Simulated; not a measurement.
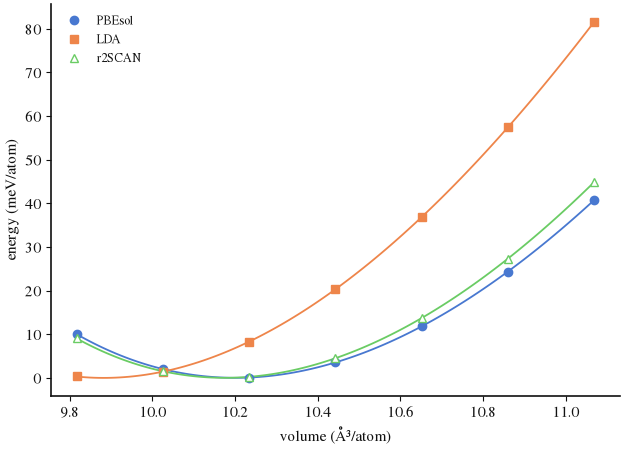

Figure. Energy against volume, with one curve for each functional, for NiO₂ (space group P-3m1).

The fitted equilibrium volumes, smallest first, are LDA 9.882, r2SCAN 10.175, PBEsol 10.201 Å³/atom. The fitted bulk moduli, smallest first, are PBEsol 205.9, r2SCAN 214.2, LDA 226.8 GPa.

Calculation: all-electron LAPW DFT, collinear spins; energies at scaled volumes of the given cell, shape and fractions fixed, counted from the fit's minimum, third-order Birch-Murnaghan fit. All runs: collinear spin.

k mesh 11×11×6; occupations Fermi–Dirac; smearing width 0.05 eV; potentials all electron LAPW, scalar relativistic.

Caveats: the program warns: seeded moment not kept; the atomic fractions, and in a volume scan the shape, are frozen while scaling, which makes layered, chain and framework solids too stiff.

Timing: 3 timed runs behind this (inputs of 3 atoms) took 3.5 to 5.4 min of wall time each, on 4 threads of Intel Xeon at 2.7 GHz. The hosts were shared, so the times are rough. The program was a development build.
